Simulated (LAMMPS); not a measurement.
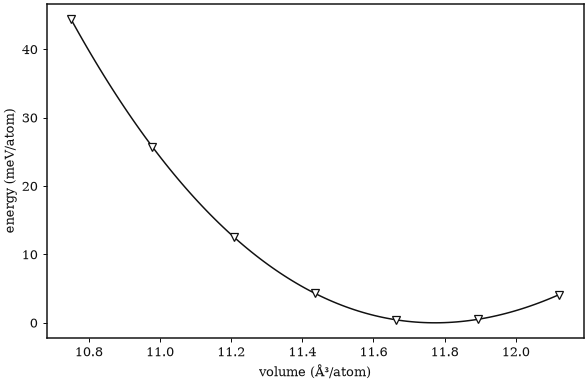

The figure shows the energy against volume.

Method: interatomic potential or force field; energies at scaled volumes of the given cell, shape and fractions fixed unless a setting frees them, counted from the fit's minimum, third-order Birch-Murnaghan fit (LAMMPS 22 Jul 2025 update 4).

**For which of these solids was it computed?**
A. VIr, P4/mmm (No. 123)
B. Al, Fm-3m (No. 225)
C. Cu, P6_3/mmc (No. 194)

C, Cu: energy from 0.43 meV/atom to 44.45 meV/atom, V0 11.77 Å³/atom, B0 135 GPa. The others give: VIr, energy from 0.06 meV/atom to 45.27 meV/atom, V0 14.04 Å³/atom, B0 234 GPa; Al, energy from 0.00 meV/atom to 16.06 meV/atom, V0 16.6 Å³/atom, B0 79.9 GPa.

For Cu, limits of the calculation: the atomic fractions, and in a volume scan the shape, are frozen while scaling, which makes layered, chain and framework solids too stiff.

For VIr, limits of the calculation: cross terms by mixing rule; the atomic fractions, and in a volume scan the shape, are frozen while scaling, which makes layered, chain and framework solids too stiff.

Time and hardware: 3 timed runs behind this took 0.14 to 0.17 s of wall time each, on one thread of Arm Neoverse N1 or Arm Neoverse V1. Launch command: `lmp -in in.lammps -log none -nocite`. The hosts were shared, so the times are rough.
